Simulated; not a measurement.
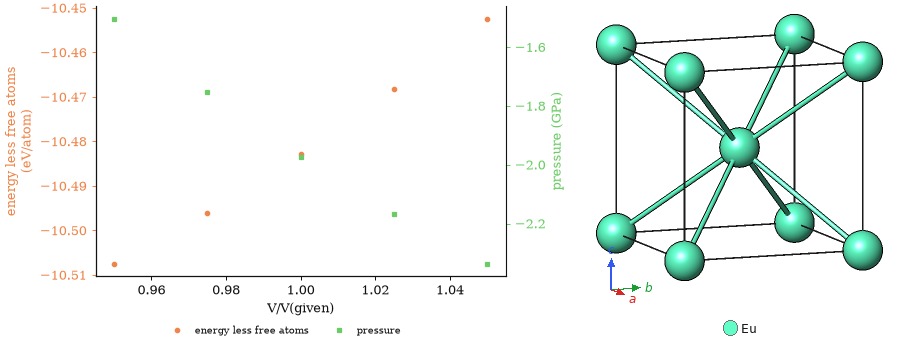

How it was computed, with an electronic-structure code: periodic Kohn-Sham DFT of a crystal at fixed atoms, scaled to the stated factor times the given cell; pressure positive in compression, energy less spherical unpolarised free atoms. Level: PBEsol, collinear spin. The state reached is ferromagnetic.

- method: all-electron LAPW
- relativity: scalar
- k mesh: 10×10×10
- occupations: Fermi–Dirac
- smearing width: 0.05 eV
- basis error target: 1 (meV/atom)
- nucleus: Gaussian

Cell as given: a = 3.886 Å, b = 3.886 Å, c = 3.886 Å, α = 109.47°, β = 109.47°, γ = 109.47°; 1 atom.

Energy less free atoms and pressure against V/V(given) for Eu, space group Im-3m (No. 229). The conventional cell is drawn beside the plot.

V(given) is 45.19 Å³/atom.

The energy less free atoms rises from −10.5075 eV/atom at V/V(given) 0.950 to −10.4524 eV/atom at 1.050. The pressure falls from −1.503 GPa at V/V(given) 0.950 to −2.337 GPa at 1.050.

Caveats: no spin-orbit coupling on heavy atoms; open f shell, the state may not be the lowest; the volumes run don't bracket the minimum of the energy, so any equilibrium value is extrapolated.

Timing: 5 timed runs behind this took 15 to 27 s of wall time each (median 16 s), on one thread of Arm Neoverse V2. Launch command: `dft run input.yaml --threads 1 --pin off --max-ram 3072MiB --backend cpu --events-out ev --progress --plain --runs-dir out`. The hosts were shared, and the program was a development build.
